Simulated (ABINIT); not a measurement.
# Single-point calculation, with input and output: SiC

The run: single-point calculation of SiC (F-43m, 2 atoms in the cell). Method and program: Kohn-Sham DFT of a periodic cell, PBE, PseudoDojo NC SR PBE v0.4.1 standard, no spin polarisation (ABINIT 10.8.3).

The structure derives from an entry of the Crystallography Open Database.

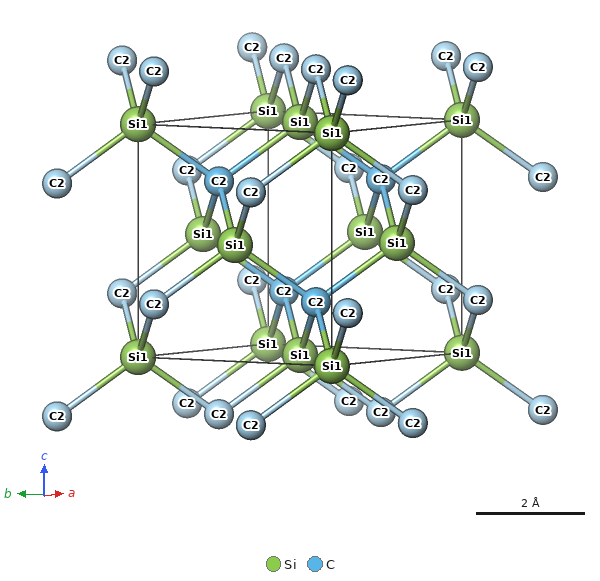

Figure 1. The structure (ball-and-stick view of the cell 4 times as large as that of the calculation, set on its symmetry axes, seen at an oblique angle; neighbours outside the cell are drawn fainter; atoms are numbered from 1 in the order of the input). An atom can appear more than once, as a periodic image.

**Summary**

```csv
quantity,value
outcome,converged
space group (tolerance 0.01 Å),F-43m (216)
electrons treated,8
free energy,−279.4257 eV
Fermi energy,7.523 eV
gap on the k-point mesh,1.36 eV
pressure,1.71 GPa
largest force (length of the vector),under 0.001 eV/Å
hardware,"4 threads of Arm Neoverse N1, 24 GiB of memory available, shared host"
wall time,5 s (CPU time 20 s)
peak memory,0.24 GiB
```

**Remarks**

Points of doubt noted for this run: cutoff too low for stress.

**Input**
```
# Pseudopotentials
pp_dirpath "./"
pseudos "Si.upf, C.upf"

# Structure
acell 3*1.0
rprim
     0.0000000000     4.1177132256     4.1177132256
     4.1177132256     0.0000000000     4.1177132256
     4.1177132256     4.1177132256     0.0000000000
ntypat 2
znucl 14 6
natom 2
typat 1 2
xred
     0.0000000000     0.0000000000     0.0000000000
     0.7500000000     0.7500000000     0.7500000000

# Plane-wave basis
ecut 31.0

# k points
kptopt 1
ngkpt 8 8 8
nshiftk 1
shiftk 0.0 0.0 0.0

# Exchange and correlation
ixc 11

# Bands and occupations
nband 8
occopt 3
tsmear 0.00183747

# SCF cycle
nstep 100
tolvrs 1.0e-10

# Output
iomode 3
prtwf 0
prtden 0
prteig 0
prtebands 0
```

Launch command:
```bash
mpirun --bind-to none -np 4 abinit run.abi > log 2>&1
```

**Log**
```
.Version 10.8.3 of ABINIT
 Symmetries : space group F-4 3 m (#216); Bravais cF (face-center cubic)
================================================================================
 Values of the parameters that define the memory need of the present run
     intxc =       0    ionmov =       0      iscf =       7    lmnmax =       6
     lnmax =       6     mgfft =      30  mpssoang =       3    mqgrid =    3001
     natom =       2  nloc_mem =       1    nspden =       1   nspinor =       1
    nsppol =       1      nsym =      24    n1xccc =    2501    ntypat =       2
    occopt =       3   xclevel =       2
       mpw =        1174          nfft =       27000          nkpt =          29
================================================================================
================================================================================

--------------------------------------------------------------------------------
------------- Echo of variables that govern the present computation ------------
--------------------------------------------------------------------------------
 -outvars: echo values of preprocessed input variables --------
            acell      1.0000000000E+00  1.0000000000E+00  1.0000000000E+00 Bohr
              amu      2.80855000E+01  1.20110000E+01
             ecut      3.10000000E+01 Hartree
              ixc          11
         kptrlatt        8    0    0      0    8    0      0    0    8
          kptrlen      4.65866071E+01
            natom           2
            nband           8
            ngfft          30      30      30
             nkpt          29
            nstep         100
             nsym          24
           ntypat           2
           occopt           3
           prtden           0
        prtebands           0
           prteig           0
            prtwf           0
            rprim      0.0000000000E+00  4.1177132256E+00  4.1177132256E+00
                       4.1177132256E+00  0.0000000000E+00  4.1177132256E+00
                       4.1177132256E+00  4.1177132256E+00  0.0000000000E+00
          spgroup         216
           tolvrs      1.00000000E-10
           tsmear      1.83747000E-03 Hartree
            typat      1  2
           xangst      0.0000000000E+00  0.0000000000E+00  0.0000000000E+00
                       3.2684999978E+00  3.2684999978E+00  3.2684999978E+00
            xcart      0.0000000000E+00  0.0000000000E+00  0.0000000000E+00
                       6.1765698384E+00  6.1765698384E+00  6.1765698384E+00
             xred      0.0000000000E+00  0.0000000000E+00  0.0000000000E+00
                       7.5000000000E-01  7.5000000000E-01  7.5000000000E-01
            znucl       14.00000    6.00000

================================================================================

 chkinp: Checking input parameters for consistency.

================================================================================
== DATASET  1 ==================================================================

--- !DatasetInfo
iteration_state: {dtset: 1, }
dimensions: {natom: 2, nkpt: 29, mband: 8, nsppol: 1, nspinor: 1, nspden: 1, mpw: 1174, }
cutoff_energies: {ecut:  31.0, pawecutdg:  -1.0, }
electrons: {nelect:   8.00000000E+00, charge:   0.00000000E+00, occopt:   3.00000000E+00, tsmear:   1.83747000E-03, }
meta: {optdriver: 0, ionmov: 0, optcell: 0, iscf: 7, paral_kgb: 0, }
...

 Exchange-correlation functional for the present dataset will be:
  GGA: Perdew-Burke-Ernzerhof functional - ixc=11
  J.P.Perdew, K.Burke, M.Ernzerhof, PRL 77, 3865 (1996)

 Real(R)+Recip(G) space primitive vectors, cartesian coordinates (Bohr,Bohr^-1):
 R(1)=  0.0000000  4.1177132  4.1177132  G(1)= -0.1214266  0.1214266  0.1214266
 R(2)=  4.1177132  0.0000000  4.1177132  G(2)=  0.1214266 -0.1214266  0.1214266
 R(3)=  4.1177132  4.1177132  0.0000000  G(3)=  0.1214266  0.1214266 -0.1214266
 Unit cell volume ucvol=  1.3963629E+02 bohr^3
 Angles (23,13,12)=  6.00000000E+01  6.00000000E+01  6.00000000E+01 degrees

 getcut: wavevector=  0.0000  0.0000  0.0000  ngfft=  30  30  30
         ecut(hartree)=     31.000   => boxcut(ratio)=   2.05772

--- Pseudopotential description ------------------------------------------------
- pspini: atom type   1  psp file is ./Si.upf
12 -101130 2 -1 1510                          pspcod,pspxc,lmax,lloc,mmax
     nproj     2     2     2

- pspini: atom type   2  psp file is ./C.upf
12 -101130 1 -1 1248                          pspcod,pspxc,lmax,lloc,mmax
     nproj     2     2     0

   1.09253459E+02                                ecore*ucvol(ha*bohr**3)
--------------------------------------------------------------------------------

================================================================================

--- !BeginCycle
iteration_state: {dtset: 1, }
solver: {iscf: 7, nstep: 100, nline: 4, wfoptalg: 0, }
tolerances: {tolvrs: 1.00E-10, }
...

     iter   Etot(hartree)      deltaE(h)  residm     vres2
 ETOT  1  -10.171491568915    -1.017E+01 7.137E-02 2.911E+02
 ETOT  2  -10.230824628313    -5.933E-02 1.273E-02 1.218E+02
 ETOT  3  -10.268665592665    -3.784E-02 3.933E-03 1.247E-01
 ETOT  4  -10.268704433273    -3.884E-05 3.206E-03 3.435E-03
 ETOT  5  -10.268704714613    -2.813E-07 3.749E-04 1.470E-04
 ETOT  6  -10.268704731993    -1.738E-08 5.212E-04 6.232E-07
 ETOT  7  -10.268704732060    -6.714E-11 5.593E-05 5.928E-09
 ETOT  8  -10.268704732061    -4.476E-13 1.045E-04 1.052E-10
 ETOT  9  -10.268704732061     7.994E-14 1.436E-05 3.467E-13

 At SCF step    9       vres2   =  3.47E-13 < tolvrs=  1.00E-10 =>converged.

 Cartesian components of stress tensor (hartree/bohr^3)
  sigma(1 1)= -5.81875723E-05  sigma(3 2)=  0.00000000E+00
  sigma(2 2)= -5.81875723E-05  sigma(3 1)=  0.00000000E+00
  sigma(3 3)= -5.81875723E-05  sigma(2 1)=  0.00000000E+00

--- !ResultsGS
iteration_state: {dtset: 1, }
comment   : Summary of ground state results
lattice_vectors:
- [  0.0000000,   4.1177132,   4.1177132, ]
- [  4.1177132,   0.0000000,   4.1177132, ]
- [  4.1177132,   4.1177132,   0.0000000, ]
lattice_lengths: [   5.82333,    5.82333,    5.82333, ]
lattice_angles: [ 60.000,  60.000,  60.000, ] # degrees, (23, 13, 12)
lattice_volume:   1.3963629E+02
convergence: {deltae:  7.994E-14, res2:  3.467E-13, residm:  1.436E-05, diffor: null, }
etotal    :  -1.02687047E+01
entropy   :   0.00000000E+00
fermie    :   2.76474529E-01
cartesian_stress_tensor: # hartree/bohr^3
- [ -5.81875723E-05,   0.00000000E+00,   0.00000000E+00, ]
- [  0.00000000E+00,  -5.81875723E-05,   0.00000000E+00, ]
- [  0.00000000E+00,   0.00000000E+00,  -5.81875723E-05, ]
pressure_GPa:   1.7119E+00
xred      :
- [  0.0000E+00,   0.0000E+00,   0.0000E+00, Si]
- [  7.5000E-01,   7.5000E-01,   7.5000E-01,  C]
cartesian_forces: # hartree/bohr
- [  2.04349256E-30,   2.04349256E-30,  -6.13047767E-30, ]
- [ -2.04349256E-30,  -2.04349256E-30,   6.13047767E-30, ]
force_length_stats: {min:   6.77749807E-30, max:   6.77749807E-30, mean:   6.77749807E-30, }
...

 Integrated electronic density in atomic spheres:
 ------------------------------------------------
 Atom  Sphere_radius  Integrated_density
    1        2.00000          1.95963340
    2        2.00000          4.25793464
================================================================================

 ----iterations are completed or convergence reached----

 Mean square residual over all n,k,spin=   15.987E-08; max=  14.362E-06
 reduced coordinates (array xred) for    2 atoms
       0.000000000000      0.000000000000      0.000000000000
       0.750000000000      0.750000000000      0.750000000000
 rms dE/dt=  2.3800E-29; max dE/dt=  3.3658E-29; dE/dt below (all hartree)
    1       0.000000000000      0.000000000000      0.000000000000
    2      -0.000000000000     -0.000000000000      0.000000000000

 cartesian coordinates (angstrom) at end:
    1      0.00000000000000     0.00000000000000     0.00000000000000
    2      3.26849999781472     3.26849999781472     3.26849999781472

 cartesian forces (hartree/bohr) at end:
    1      0.00000000000000     0.00000000000000    -0.00000000000000
    2     -0.00000000000000    -0.00000000000000     0.00000000000000
 frms,max,avg= 3.9129903E-30 6.1304777E-30   0.000E+00  0.000E+00  0.000E+00 h/b

 cartesian forces (eV/Angstrom) at end:
    1      0.00000000000000     0.00000000000000    -0.00000000000000
    2     -0.00000000000000    -0.00000000000000     0.00000000000000
 frms,max,avg= 2.0121405E-28 3.1524184E-28   0.000E+00  0.000E+00  0.000E+00 e/A
 length scales=  1.000000000000  1.000000000000  1.000000000000 bohr
              =  0.529177210544  0.529177210544  0.529177210544 angstroms
 Fermi (or HOMO) energy (hartree) =   0.27647   Average Vxc (hartree)=  -0.41496
 Eigenvalues (hartree) for nkpt=  29  k points:
 kpt#   1, nband=  8, wtk=  0.00195, kpt=  0.0000  0.0000  0.0000 (reduced coord)
  -0.31516    0.25132    0.25132    0.25132    0.47976    0.51991    0.51991    0.51991
      occupation numbers for kpt#   1
   2.00000    2.00000    2.00000    2.00000    0.00000    0.00000    0.00000    0.00000
 prteigrs : prtvol=0 or 1, do not print more k-points.

--- !EnergyTerms
iteration_state     : {dtset: 1, }
comment             : Components of total free energy in Hartree
kinetic             :  5.88408373327301E+00
hartree             :  1.16616034139231E+00
xc                  : -3.77849696877764E+00
Ewald energy        : -1.04656108845111E+01
psp_core            :  7.82414534077247E-01
local_psp           : -4.12248065873388E+00
non_local_psp       :  2.65225172135432E-01
internal            : -1.02687047311446E+01
'-kT*entropy'       : -9.15976085556967E-10
total_energy        : -1.02687047320606E+01
total_energy_eV     : -2.79425690710034E+02
band_energy         :  2.75614900052578E-01
...

 Cartesian components of stress tensor (hartree/bohr^3)
  sigma(1 1)= -5.81875723E-05  sigma(3 2)=  0.00000000E+00
  sigma(2 2)= -5.81875723E-05  sigma(3 1)=  0.00000000E+00
  sigma(3 3)= -5.81875723E-05  sigma(2 1)=  0.00000000E+00

-Cartesian components of stress tensor (GPa)         [Pressure=  1.7119E+00 GPa]
- sigma(1 1)= -1.71193748E+00  sigma(3 2)=  0.00000000E+00
- sigma(2 2)= -1.71193748E+00  sigma(3 1)=  0.00000000E+00
- sigma(3 3)= -1.71193748E+00  sigma(2 1)=  0.00000000E+00

== END DATASET(S) ==============================================================
================================================================================

 -outvars: echo values of variables after computation  --------
            acell      1.0000000000E+00  1.0000000000E+00  1.0000000000E+00 Bohr
           etotal     -1.0268704732E+01
            fcart      2.0434925555E-30  2.0434925555E-30 -6.1304776666E-30
                      -2.0434925555E-30 -2.0434925555E-30  6.1304776666E-30
            rprim      0.0000000000E+00  4.1177132256E+00  4.1177132256E+00
                       4.1177132256E+00  0.0000000000E+00  4.1177132256E+00
                       4.1177132256E+00  4.1177132256E+00  0.0000000000E+00
           strten     -5.8187572285E-05 -5.8187572285E-05 -5.8187572285E-05
                       0.0000000000E+00  0.0000000000E+00  0.0000000000E+00
           xangst      0.0000000000E+00  0.0000000000E+00  0.0000000000E+00
                       3.2684999978E+00  3.2684999978E+00  3.2684999978E+00
             xred      0.0000000000E+00  0.0000000000E+00  0.0000000000E+00
                       7.5000000000E-01  7.5000000000E-01  7.5000000000E-01
 Calculation completed.
```
